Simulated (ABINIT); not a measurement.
Sn2Pt: phonon calculation (part 2 of 2)

Continued. System: Sn2Pt (Fm-3m, 3 atoms in the cell). Method: Kohn-Sham DFT of a periodic cell, PBE, JTH PAW PBE v2.0, no spin polarisation (ABINIT 10.8.3); cutoff 435.38 eV, 8×8×8 k-mesh, Gaussian smearing of 0.136 eV. The structure derives from an entry of the Crystallography Open Database.

Geometry of the input (Å; fractional positions):
```
0.0000  3.2125  3.2125
3.2125  0.0000  3.2125
3.2125  3.2125  0.0000
Pt 0.0000  0.0000  0.0000
Sn 0.7500  0.7500  0.7500
Sn 0.2500  0.2500  0.2500
```

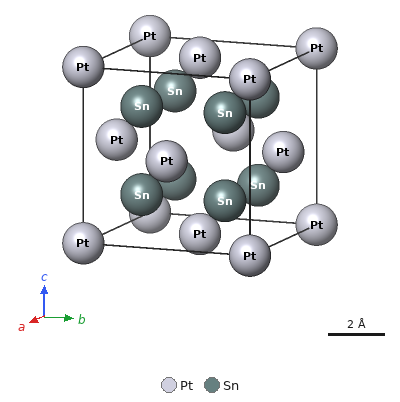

*The structure (spheres-only view of the cell 4 times as large as that of the calculation, set on its symmetry axes, seen slightly off an axis).*

The program's output, continued
```
 cartesian forces (eV/Angstrom) at end:
    1     -0.00000000000000     0.00000000000000    -0.00000000000000
    2      0.00000000000000    -0.00000000000000    -0.00000000000000
    3     -0.00000000000000     0.00000000000000     0.00000000000000
 frms,max,avg= 2.2322852E-29 3.4152562E-29   0.000E+00  0.000E+00  0.000E+00 e/A
 length scales=  1.000000000000  1.000000000000  1.000000000000 bohr
              =  0.529177210544  0.529177210544  0.529177210544 angstroms
 Fermi (or HOMO) energy (hartree) =   0.29461   Average Vxc (hartree)=  -0.39612
 Eigenvalues (hartree) for nkpt=  29  k points:
 kpt#   1, nband= 27, wtk=  0.00195, kpt=  0.0000  0.0000  0.0000 (reduced coord)
  -0.51642   -0.51642   -0.51267   -0.51267   -0.51267   -0.50736   -0.50736   -0.50736
  -0.50304   -0.50304   -0.14481    0.09454    0.09454    0.09454    0.15604    0.15604
   0.18438    0.37876    0.37876    0.37876    0.39128    0.39128    0.39128    0.43847
   0.43847    0.43847    0.45172
      occupation numbers for kpt#   1
   2.00000    2.00000    2.00000    2.00000    2.00000    2.00000    2.00000    2.00000
   2.00000    2.00000    2.00000    2.00000    2.00000    2.00000    2.00000    2.00000
   2.00000    0.00000    0.00000    0.00000    0.00000    0.00000    0.00000    0.00000
   0.00000    0.00000    0.00000
 prteigrs : prtvol=0 or 1, do not print more k-points.

--- !EnergyTerms
iteration_state     : {dtset: 1, }
comment             : Components of total free energy in Hartree
kinetic             :  3.12503469177919E+01
hartree             :  5.18551604336654E+01
xc                  : -1.66322001462847E+01
Ewald energy        : -1.28979700351758E+02
psp_core            :  7.07712176051258E+00
local_psp           : -1.45279025044048E+02
PAW spherical_terms :  3.42146618823251E+01
internal            : -1.66493634547795E+02
'-kT*entropy'       : -2.49256371900352E-04
total_energy        : -1.66493883804167E+02
total_energy_eV     : -4.53052937978867E+03
...

--- !EnergyTermsDC
iteration_state     : {dtset: 1, }
comment             : '"Double-counting" decomposition of free energy'
band_energy         : -8.08962271961395E+00
Ewald energy        : -1.28979700351758E+02
psp_core            :  7.07712176051258E+00
xc_dc               : -5.60010534744978E+01
PAW spherical_terms :  1.94996211033222E+01
internal            : -1.66493633682034E+02
'-kT*entropy'       : -2.49256371900352E-04
total_energy_dc     : -1.66493882938406E+02
total_energy_dc_eV  : -4.53052935623012E+03
...

--- !EnergyTermsWithPAWCore
iteration_state     : {dtset: 1, }
comment             : 'Components of total free energy, including PAW core contributions'
Total energy        : -3.07684611581126E+04
Total energy DC     : -3.07684611572469E+04
Total energy (eV)   : -8.37252480767867E+05
Total energy DC (eV): -8.37252480744309E+05
...

 Cartesian components of stress tensor (hartree/bohr^3)
  sigma(1 1)= -1.88591893E-04  sigma(3 2)=  0.00000000E+00
  sigma(2 2)= -1.88591893E-04  sigma(3 1)=  0.00000000E+00
  sigma(3 3)= -1.88591893E-04  sigma(2 1)=  0.00000000E+00

-Cartesian components of stress tensor (GPa)         [Pressure=  5.5486E+00 GPa]
- sigma(1 1)= -5.54856505E+00  sigma(3 2)=  0.00000000E+00
- sigma(2 2)= -5.54856505E+00  sigma(3 1)=  0.00000000E+00
- sigma(3 3)= -5.54856505E+00  sigma(2 1)=  0.00000000E+00

================================================================================
== DATASET  2 ==================================================================

--- !DatasetInfo
iteration_state: {dtset: 2, }
dimensions: {natom: 3, nkpt: 260, mband: 27, nsppol: 1, nspinor: 1, nspden: 1, mpw: 1384, }
cutoff_energies: {ecut:  16.0, pawecutdg:  32.0, }
electrons: {nelect:   3.80000000E+01, charge:   0.00000000E+00, occopt:   7.00000000E+00, tsmear:   4.99790782E-03, }
meta: {optdriver: 1, rfphon: 1, }
...

 mkfilename : getwfk/=0, take file _WFK from output of DATASET   1.

 Exchange-correlation functional for the present dataset will be:
  GGA: Perdew-Burke-Ernzerhof functional - ixc=11
  J.P.Perdew, K.Burke, M.Ernzerhof, PRL 77, 3865 (1996)

 Real(R)+Recip(G) space primitive vectors, cartesian coordinates (Bohr,Bohr^-1):
 R(1)=  0.0000000  6.0707452  6.0707452  G(1)= -0.0823622  0.0823622  0.0823622
 R(2)=  6.0707452  0.0000000  6.0707452  G(2)=  0.0823622 -0.0823622  0.0823622
 R(3)=  6.0707452  6.0707452  0.0000000  G(3)=  0.0823622  0.0823622 -0.0823622
 Unit cell volume ucvol=  4.4746184E+02 bohr^3
 Angles (23,13,12)=  6.00000000E+01  6.00000000E+01  6.00000000E+01 degrees
 setup1 : take into account q-point for computing boxcut.

 Coarse grid specifications (used for wave-functions):

 getcut: wavevector=  0.0000  0.0000  0.0000  ngfft=  32  32  32
         ecut(hartree)=     16.000   => boxcut(ratio)=   2.06999

 Fine grid specifications (used for densities):

 getcut: wavevector=  0.0000  0.0000  0.0000  ngfft=  45  45  45
         ecut(hartree)=     32.000   => boxcut(ratio)=   2.01259
--------------------------------------------------------------------------------

 ==>  initialize data related to q vector <==

 The list of irreducible perturbations for this q vector is:
    1)    idir= 1    ipert=   1
    2)    idir= 1    ipert=   2

================================================================================

 The perturbation idir=   2  ipert=   1 is
 symmetric of a previously calculated perturbation.
 So, its SCF calculation is not needed.

 The perturbation idir=   3  ipert=   1 is
 symmetric of a previously calculated perturbation.
 So, its SCF calculation is not needed.

 The perturbation idir=   2  ipert=   2 is
 symmetric of a previously calculated perturbation.
 So, its SCF calculation is not needed.

 The perturbation idir=   3  ipert=   2 is
 symmetric of a previously calculated perturbation.
 So, its SCF calculation is not needed.

 The perturbation idir=   1  ipert=   3 is
 symmetric of a previously calculated perturbation.
 So, its SCF calculation is not needed.

 The perturbation idir=   2  ipert=   3 is
 symmetric of a previously calculated perturbation.
 So, its SCF calculation is not needed.

 The perturbation idir=   3  ipert=   3 is
 symmetric of a previously calculated perturbation.
 So, its SCF calculation is not needed.

--------------------------------------------------------------------------------
 Perturbation wavevector (in red.coord.)   0.000000  0.000000  0.000000
 Perturbation : displacement of atom   1   along direction   1
 Found     4 symmetries that leave the perturbation invariant.
 symkpt : the number of k-points, thanks to the symmetries,
 is reduced to    95 .

--------------------------------------------------------------------------------

--------------------------------------------------------------------------------

 dfpt_looppert : total number of electrons, from k and k+q
  fully or partially occupied states are    3.800000E+01 and    3.800000E+01.
 Initialisation of the first-order wave-functions :
  ireadwf=   0

--- !BeginCycle
iteration_state: {dtset: 2, }
solver: {iscf: 7, nstep: 80, nline: 4, wfoptalg: 10, }
tolerances: {tolvrs: 1.00E-08, }
...

     iter   2DEtotal(Ha)        deltaE(Ha) residm    vres2
-ETOT  1   685.02682424812     -5.286E+02 1.194E+01 3.043E+06
 ETOT  2   62.472209472912     -6.226E+02 1.452E+00 2.407E+05
 ETOT  3   6.9010951971904     -5.557E+01 7.897E-01 1.014E+03
 ETOT  4   6.3769604873594     -5.241E-01 9.150E-02 3.220E+02
 ETOT  5   6.2523175307319     -1.246E-01 3.364E-02 2.634E+01
 ETOT  6   6.2373182790438     -1.500E-02 8.731E-03 9.962E+00
 ETOT  7   6.2331252416800     -4.193E-03 4.183E-03 1.043E-01
 ETOT  8   6.2327340159013     -3.912E-04 1.154E-03 2.357E-02
 ETOT  9   6.2326648587172     -6.916E-05 5.377E-04 1.526E-03
 ETOT 10   6.2326534358531     -1.142E-05 1.721E-04 9.852E-04
 ETOT 11   6.2326508513520     -2.585E-06 7.244E-05 4.330E-04
 ETOT 12   6.2326503921360     -4.592E-07 2.948E-05 1.034E-04
 ETOT 13   6.2326502289977     -1.631E-07 1.249E-05 1.310E-06
 ETOT 14   6.2326502063799     -2.262E-08 5.096E-06 5.112E-06
 ETOT 15   6.2326501924954     -1.388E-08 2.157E-06 1.760E-07
 ETOT 16   6.2326501874090     -5.086E-09 8.817E-07 7.794E-08
 ETOT 17   6.2326501874870      7.799E-11 3.730E-07 4.091E-09

 At SCF step   17       vres2   =  4.09E-09 < tolvrs=  1.00E-08 =>converged.
================================================================================

 ----iterations are completed or convergence reached----

 Mean square residual over all n,k,spin=   48.340E-11; max=  37.295E-08

 2DEtotal=    0.6232650187E+01 Ha. Also 2DEtotal=    0.169599051588E+03 eV
    (2DErelax=   -1.2074399854E+03 Ha. 2DEnonrelax=    1.2136726356E+03 Ha)
    (  non-var. 2DEtotal :    6.2336526746E+00 Ha)

--------------------------------------------------------------------------------
 Perturbation wavevector (in red.coord.)   0.000000  0.000000  0.000000
 Perturbation : displacement of atom   2   along direction   1
 Found     2 symmetries that leave the perturbation invariant.
 symkpt : the number of k-points, thanks to the symmetries,
 is reduced to   150 .

--------------------------------------------------------------------------------

--------------------------------------------------------------------------------

 dfpt_looppert : total number of electrons, from k and k+q
  fully or partially occupied states are    3.800000E+01 and    3.800000E+01.
 Initialisation of the first-order wave-functions :
  ireadwf=   0

--- !BeginCycle
iteration_state: {dtset: 2, }
solver: {iscf: 7, nstep: 80, nline: 4, wfoptalg: 10, }
tolerances: {tolvrs: 1.00E-08, }
...

     iter   2DEtotal(Ha)        deltaE(Ha) residm    vres2
-ETOT  1   3742.8509947988      3.202E+03 2.453E+01 1.207E+07
 ETOT  2   215.45314610364     -3.527E+03 5.517E+00 6.573E+05
 ETOT  3   7.1244559375588     -2.083E+02 1.531E+00 1.036E+04
 ETOT  4   4.9240918786360     -2.200E+00 2.691E-01 3.907E+02
 ETOT  5   4.8304061004325     -9.369E-02 2.741E-02 4.233E+01
 ETOT  6   4.8135838584600     -1.682E-02 1.588E-02 1.766E+00
 ETOT  7   4.8117519170279     -1.832E-03 2.995E-03 3.022E-01
 ETOT  8   4.8114840918085     -2.678E-04 1.554E-03 1.408E-01
 ETOT  9   4.8114073364038     -7.676E-05 5.347E-04 1.934E-02
 ETOT 10   4.8113987828271     -8.554E-06 2.933E-04 1.303E-03
 ETOT 11   4.8113972467851     -1.536E-06 1.057E-04 1.965E-04
 ETOT 12   4.8113969940575     -2.527E-07 5.361E-05 9.351E-05
 ETOT 13   4.8113969107478     -8.331E-08 1.976E-05 1.119E-05
 ETOT 14   4.8113968906070     -2.014E-08 1.036E-05 9.654E-07
 ETOT 15   4.8113968868672     -3.740E-09 3.673E-06 2.832E-07
 ETOT 16   4.8113968856484     -1.219E-09 1.947E-06 5.354E-08
 ETOT 17   4.8113968853783     -2.703E-10 6.821E-07 1.840E-08
 ETOT 18   4.8113968852328     -1.456E-10 3.486E-07 5.661E-10

 At SCF step   18       vres2   =  5.66E-10 < tolvrs=  1.00E-08 =>converged.
================================================================================

 ----iterations are completed or convergence reached----

 Mean square residual over all n,k,spin=   15.830E-11; max=  34.856E-08

 2DEtotal=    0.4811396885E+01 Ha. Also 2DEtotal=    0.130924779027E+03 eV
    (2DErelax=   -5.3634453458E+02 Ha. 2DEnonrelax=    5.4115593147E+02 Ha)
    (  non-var. 2DEtotal :    4.8132724968E+00 Ha)

================================================================================

 ---- first-order wavefunction calculations are completed ----

 ==> Compute Derivative Database <==

  Dynamical matrix, in cartesian coordinates,
   if specified in the inputs, asr has been imposed
     j1       j2             matrix element
  dir pert dir pert     real part    imaginary part

   1    1   1    1         0.0804230750        -0.0000000000
   1    1   1    2        -0.0402115375        -0.0000000000
   1    1   1    3        -0.0402115375         0.0000000000

   2    1   2    1         0.0804230750        -0.0000000000
   2    1   2    2        -0.0402115375        -0.0000000000
   2    1   2    3        -0.0402115375         0.0000000000

   3    1   3    1         0.0804230750        -0.0000000000
   3    1   3    2        -0.0402115375         0.0000000000
   3    1   3    3        -0.0402115375        -0.0000000000

   1    2   1    1        -0.0402132661         0.0000000000
   1    2   1    2         0.0786050132        -0.0000000000
   1    2   1    3        -0.0383917471         0.0000000000

   2    2   2    1        -0.0402132661         0.0000000000
   2    2   2    2         0.0786050132        -0.0000000000
   2    2   2    3        -0.0383917471         0.0000000000

   3    2   3    1        -0.0402132661        -0.0000000000
   3    2   3    2         0.0786050132         0.0000000000
   3    2   3    3        -0.0383917471         0.0000000000

   1    3   1    1        -0.0402132661        -0.0000000000
   1    3   1    2        -0.0383917471         0.0000000000
   1    3   1    3         0.0786050132         0.0000000000

   2    3   2    1        -0.0402132661        -0.0000000000
   2    3   2    2        -0.0383917471         0.0000000000
   2    3   2    3         0.0786050132         0.0000000000

   3    3   3    1        -0.0402132661         0.0000000000
   3    3   3    2        -0.0383917471         0.0000000000
   3    3   3    3         0.0786050132        -0.0000000000

  Phonon wavevector (reduced coordinates) :  0.00000  0.00000  0.00000
 Phonon energies in Hartree :
   0.000000E+00  0.000000E+00  0.000000E+00  6.418633E-04  6.418633E-04
   6.418633E-04  7.352977E-04  7.352977E-04  7.352977E-04
 Phonon frequencies in cm-1    :
   0.000000E+00  0.000000E+00  0.000000E+00  1.408727E+02  1.408727E+02
   1.408727E+02  1.613792E+02  1.613792E+02  1.613792E+02

== END DATASET(S) ==============================================================
================================================================================

 -outvars: echo values of variables after computation  --------
            acell      1.0000000000E+00  1.0000000000E+00  1.0000000000E+00 Bohr
           etotal1    -1.6649388294E+02
           etotal2     4.8113968852E+00
            fcart1    -2.8876590652E-32  2.8876590652E-32 -1.4438295326E-31
                       6.6416158500E-31 -3.1764249717E-31 -4.9090204108E-31
                      -6.3528499434E-31  2.8876590652E-31  6.3528499434E-31
            fcart2     0.0000000000E+00  0.0000000000E+00  0.0000000000E+00
                       0.0000000000E+00  0.0000000000E+00  0.0000000000E+00
                       0.0000000000E+00  0.0000000000E+00  0.0000000000E+00
            rprim      0.0000000000E+00  6.0707451754E+00  6.0707451754E+00
                       6.0707451754E+00  0.0000000000E+00  6.0707451754E+00
                       6.0707451754E+00  6.0707451754E+00  0.0000000000E+00
           strten1    -1.8859189275E-04 -1.8859189275E-04 -1.8859189275E-04
                       0.0000000000E+00  0.0000000000E+00  0.0000000000E+00
           strten2     0.0000000000E+00  0.0000000000E+00  0.0000000000E+00
                       0.0000000000E+00  0.0000000000E+00  0.0000000000E+00
           xangst      0.0000000000E+00  0.0000000000E+00  0.0000000000E+00
                       4.8187499968E+00  4.8187499968E+00  4.8187499968E+00
                       1.6062499989E+00  1.6062499989E+00  1.6062499989E+00
             xred      0.0000000000E+00  0.0000000000E+00  0.0000000000E+00
                       7.5000000000E-01  7.5000000000E-01  7.5000000000E-01
                       2.5000000000E-01  2.5000000000E-01  2.5000000000E-01
 Calculation completed.
```

Key numbers

| quantity | value |
| --- | --- |
| outcome | converged |
| space group (tolerance 0.01 Å) | Fm-3m (225) |
| electrons treated | 38 |
| free energy | −4530.5294 eV |
| Fermi energy of the self-consistent step | 8.017 eV |
| gap on the k-point mesh | none (metallic) |
| pressure | 5.55 GPa |
| largest force (length of the vector) | under 0.001 eV/Å |
| hardware | 1 thread of Intel Xeon (Sapphire Rapids), 64 GiB of memory available, shared host |

Notes

Points of doubt noted for this run: cutoff too low for stress. Spin–orbit coupling is left out, which matters for Pt. The cell is under a pressure of 5.5 GPa at this level, so it is not at its volume of zero pressure.
